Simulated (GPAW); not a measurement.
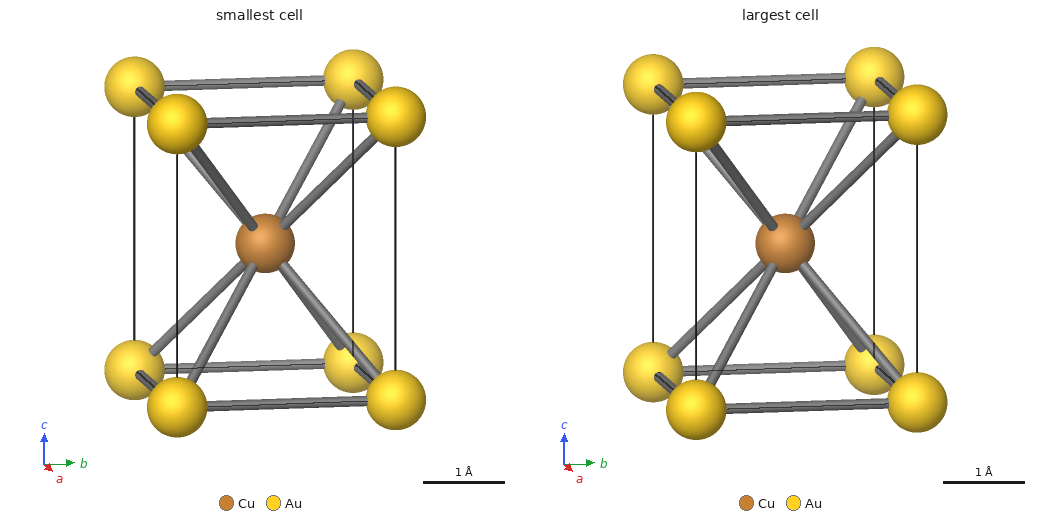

CuAu, CuAu (L1₀) type, space group P4/mmm (No. 123), relaxed (cell and atoms, zero pressure) with five choices of dispersion term on top of PBEsol; the smallest and the largest of the relaxed conventional cells are drawn to one scale (sticks follow a distance rule). The start was a structure as deposited in the Crystallography Open Database.

Alike in all runs: GPAW 26.7.0; functional PBEsol; potentials PAW data sets generated in the run's folder for this functional; cutoff 600 eV; k mesh 9 × 9 × 7 on the run's cell of 2 atoms; occupations fermi-dirac, width 0.05 eV; no spin polarisation; no spin-orbit coupling. All runs are metallic.

```tsv
level	volume (Å³/atom)	a (Å)	c (Å)
D3(BJ)	13.90	2.783	3.590
none	?	?	?
D3	14.03	2.767	3.665
D3(BJ)-ATM	14.06	2.791	3.610
D4	14.15	2.796	3.620
```

**What does none give?**

Volume 14.42 Å³/atom; a 2.812 Å; c 3.647 Å. That is the largest volume of all.

**Order the levels by the relaxed volume, smallest first.**

D3(BJ) (13.90 Å³/atom), D3 (14.03 Å³/atom), D3(BJ)-ATM (14.06 Å³/atom), D4 (14.15 Å³/atom), none (14.42 Å³/atom). Rows within a few tenths of a per cent can't be told apart.

Caveat: later steps reuse the first step's grids; pairwise dispersion terms can overbind metals strongly; spin-orbit coupling is left out, which matters for Au, if less for volumes and forces than for levels.

Run times: 5 timed runs behind this (inputs of 2 atoms) needed 1.7 to 2.7 min of wall time each (median 2.7 min), on one thread of Arm Neoverse V1. For example: PBEsol cell relaxation, 1.7 min; PBEsol+D3 cell relaxation, 2.4 min; PBEsol+D3(BJ) cell relaxation, 2.7 min; PBEsol+D4 cell relaxation, 2.7 min. Each time covers all that its run computed. The hosts were shared, so the times are rough.
